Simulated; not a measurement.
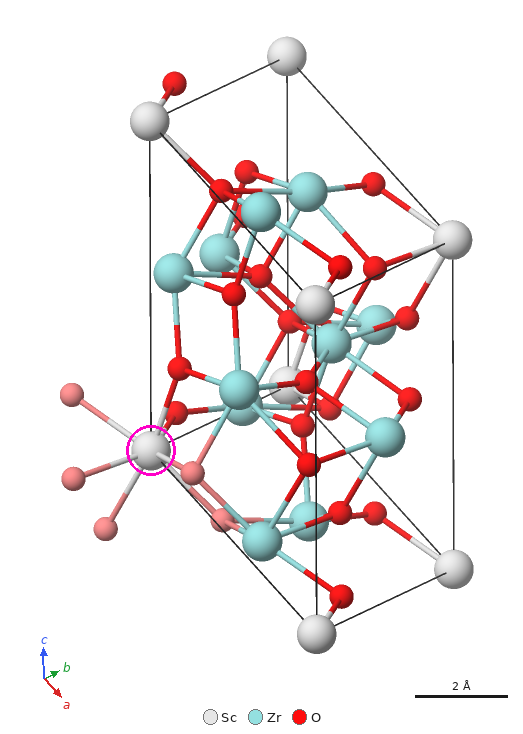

We look at a ball-and-stick model of the crystal slightly off an axis. The edges of the simulation cell are marked. The neighbours of the ringed atom that lie outside the box are added in fainter colours.

Lattice: a = 6.82 Å, b = 7.38 Å, c = 7.38 Å, α = 90.58°, β = 116.25°, γ = 116.25°.

The composition is Zr7ScO16.

What lies around Zr?

Each Zr has seven O at about 2.1 to 2.3 Å. Some metal-metal contacts may not be counted.

What is the environment of the ringed atom?

It is the only scandium atom in the cell, bonded to seven O at about 2.1 to 2.3 Å.

What is the topology of the bonding, in broad terms?

The bonds build a three-dimensional framework.

Its origin is a structure listed in the Materials Project, repeated into a supercell with a point defect put in. The atoms were relaxed in a fixed cell with the program, DFT PBE, scalar-relativistic, plane waves, PAW.

Cost: the PBE relaxation behind this (24 atoms in its input) took 71 s of wall time on 8 threads of Arm Neoverse V2, with a peak memory of 1.5 GiB. The host was shared, and the program was a development build.
